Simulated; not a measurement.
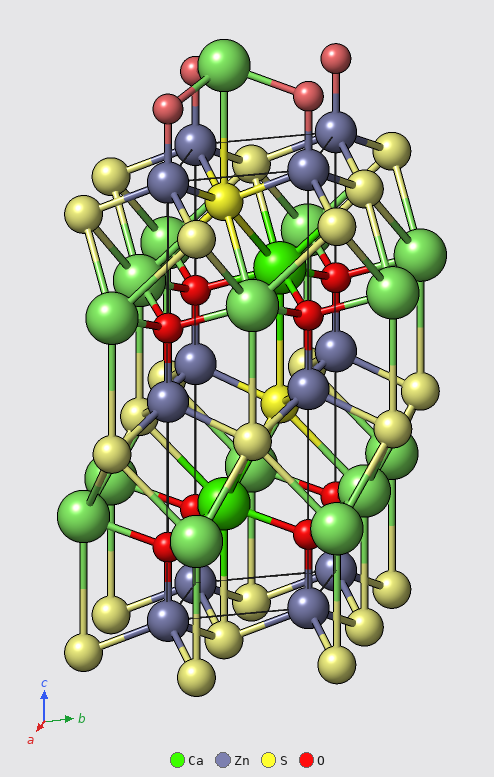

A ball-and-stick rendering, viewed slightly off an axis. The lines enclose the conventional unit cell; boundary atoms appear with their images. The bonded neighbours beyond the faces are included, in fainter colours.

### Which compound is drawn?

CaZnSO. The cell holds 2 Ca, 2 Zn, 2 S, 2 O, counting shared atoms by their share.

### What are the crystal system and the lattice centring?

Primitive hexagonal.

### What is the Hermann-Mauguin symbol of the space group?

P6_3mc (No. 186), with Ca on 2b, Zn on 2a, S on 2b and O on 2a.

### Describe the environment of the O atoms.

Each O has three Ca and one Zn in a distorted tetrahedral arrangement.

### Does the bonding give isolated units, chains, sheets or a framework?

With all bonds counted the structure is a three-dimensional framework. Leaving out the bonds to Ca, what remains is ZnSO layers parallel to (001).

The structure was taken from a structure listed in the Materials Project. Earlier steps of the study may have refined or changed the cell and positions. It went into a calculation with the program.

A run of the PBE single point behind this (8 atoms in its input) took 2.5 s of wall time on 4 threads (processor not recorded). Launch command: `dft run input.yaml --threads 4 --pin off --max-ram 5120MiB --backend cpu --events-out ev --progress --plain --runs-dir out`. The program was a development build.
